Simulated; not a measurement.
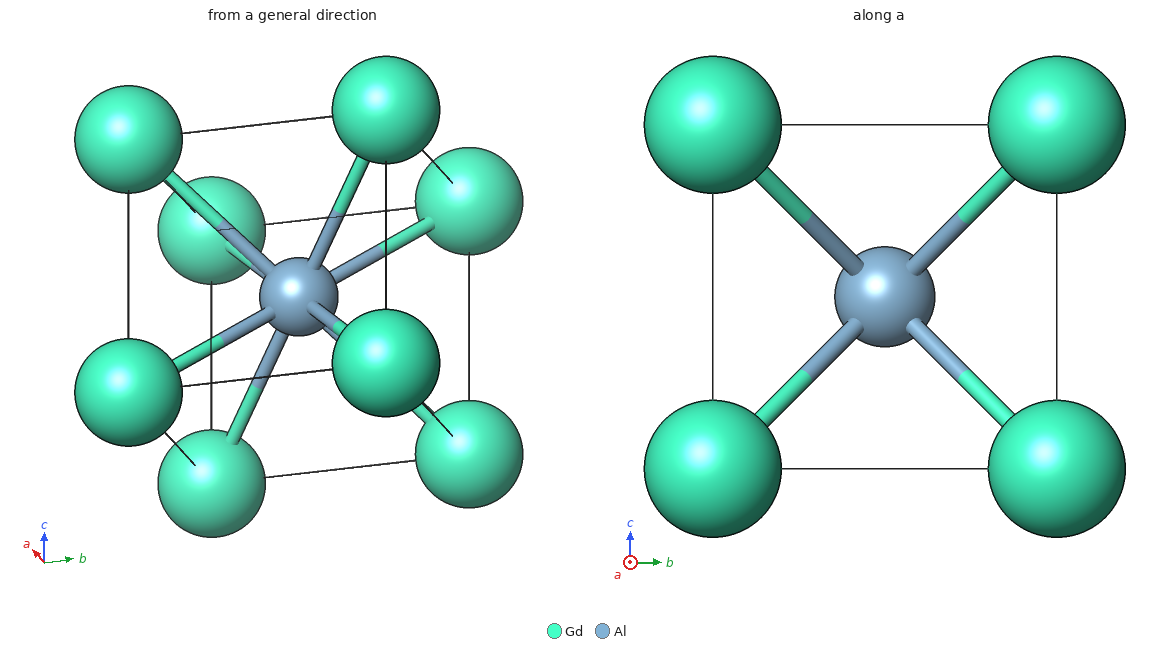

The crystal in a ball-and-stick representation, seen from a general direction and along the a axis. The lines enclose the conventional unit cell; boundary atoms appear with their images.

Unit-cell dimensions: a = 3.628 Å, b = 3.628 Å, c = 3.628 Å, α = 90.00°, β = 90.00°, γ = 90.00°.

Question: Formula?

Answer: GdAl. The cell holds 1 Gd, 1 Al, counting shared atoms by their share.

Question: What space-group symmetry does the structure have?

Answer: Pm-3m (No. 221), with Gd on 1a and Al on 1b.

Question: Describe the bonded network.

Answer: The bonds build a three-dimensional framework.

It goes back to a structure listed in the Materials Project. Earlier steps of the study may have refined or changed the cell and positions. An electronic-structure calculation with the program was run on it.

The run behind this (2 atoms in its input) took 18 s of wall time on one thread of Arm Neoverse V1, with a peak memory of 0.47 GiB. The host was shared, so the time is rough. The program was a development build.
